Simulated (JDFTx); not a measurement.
## Cs: 7 runs along one coordinate

System: Cs (1 atom in the cell).
Method: Kohn-Sham DFT of a periodic cell, PBE, PseudoDojo-SR-PBE-0.5-standard, no spin polarisation (JDFTx 1.7.0 (patched build)).

The 7 runs differ only in the geometry, by an even scaling of the cell at fixed fractional positions. The structure derives from a Materials Project entry.

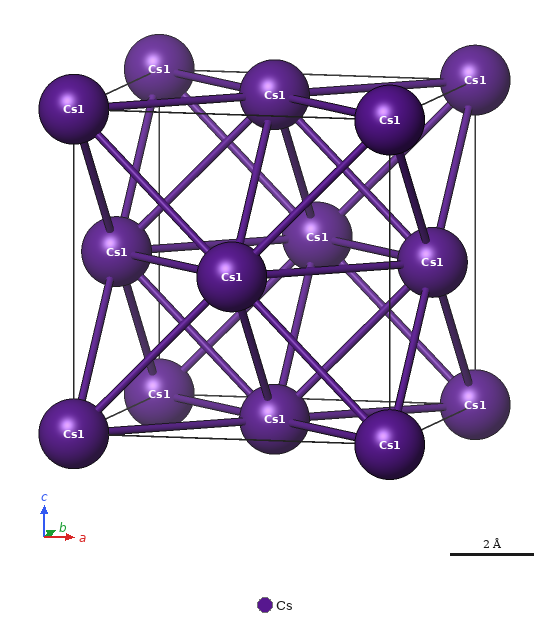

Figure 1. The structure of run 4 (ball-and-stick view of the cell 4 times as large as that of the calculation, set on its symmetry axes, seen slightly off an axis; atoms are numbered from 1 in the order of the input).

**Input of run 4**
```
lattice \
    0.0000000000     7.4612731967     7.4612731967 \
    7.4612731967     0.0000000000     7.4612731967 \
    7.4612731967     7.4612731967     0.0000000000
coords-type Lattice
ion Cs     0.0000000000     0.0000000000     0.0000000000 1

ion-species pseudo/Cs.upf
elec-cutoff 25
elec-ex-corr gga-PBE
kpoint-folding 6 6 6
elec-smearing Fermi 0.0018374661
elec-n-bands 10
electronic-SCF nIterations 100 energyDiffThreshold 1e-08
electronic-minimize nIterations 30 energyDiffThreshold 1e-7
forces-output-coords Cartesian

dump-name run.$VAR
dump End Ecomponents EigStats BandEigs Kpoints Forces Stress ElecDensity Dtot KEdensity
```

Command:
```bash
jdftx -c 1 -i Cs.in -o Cs.out
```

Run 2 differs from it as follows:
```diff
-    0.0000000000     7.4612731967     7.4612731967 \
-    7.4612731967     0.0000000000     7.4612731967 \
-    7.4612731967     7.4612731967     0.0000000000
+    0.0000000000     7.3604328190     7.3604328190 \
+    7.3604328190     0.0000000000     7.3604328190 \
+    7.3604328190     7.3604328190     0.0000000000
```

**Results, with one run withheld**

| run | volume per atom (Å³) | free energy per atom, from the lowest run given (meV) | pressure (GPa) |
| --- | --- | --- | --- |
| 1 | 115.718 | 0.24 | 0.05 |
| 2 | 118.180 | ? | ? |
| 3 | 120.642 | 0.00 | −0.03 |
| 4 | 123.104 | 0.77 | −0.07 |
| 5 | 125.566 | 2.07 | −0.10 |
| 6 | 128.028 | 3.84 | −0.13 |
| 7 | 130.490 | 6.05 | −0.16 |

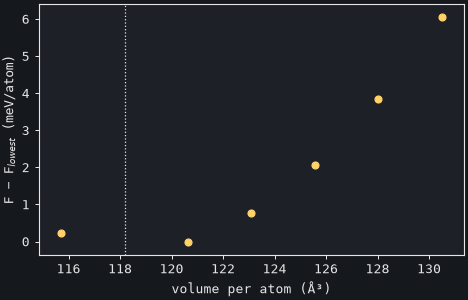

Figure 2. Free energy per atom of the runs given; the dotted line marks run 2.

Fit the runs given and predict run 2.

A cubic polynomial in V^(−2/3) (the Birch–Murnaghan form), fitted to the 6 runs given, misses them by under 0.01 meV per atom. With x = V^(−2/3) − 0.04027 Å⁻², it reads F = 1.0605 − 2203.7 x + 9.643e+05 x² − 5.1795e+06 x³ (meV per atom). At run 2 it gives −0.20 meV per atom, and the run itself gives −0.20. The slope of the fit gives a pressure −dF/dV of 0.01 GPa there, and the run prints 0.01 GPa. The fit has its minimum at 118.613 Å³ per atom, where V d²F/dV² gives 1.95 GPa: the bulk modulus at this level, since symmetry fixes the shape and the positions.

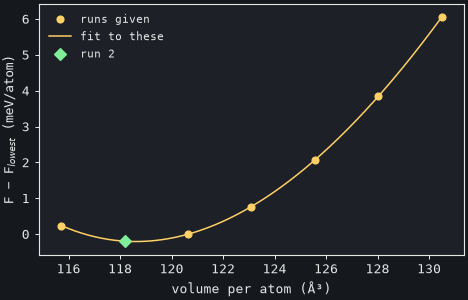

Figure 3. The fit and the withheld run.

**Some lines of the output (run 2)**
```
[...]
unit cell volume = 797.517
     Etot =      -20.4412609262742251
        F =      -20.4417805869724845
	HOMO-LUMO gap: +0.001583
	Optical gap  : +0.045414 at state 7 ( [ +0.000000 +0.166667 -0.333333 ] spin 0 )
```

Notes on the run: WARNING: large normalization error in atomic orbital 2s (integral: 0.961980).

Run times: 7 timed runs behind this (PBE equation of state) took 33 to 45 s of wall time each (median 37 s), on one thread of Arm Neoverse V1. The hosts were shared, so the times are rough.
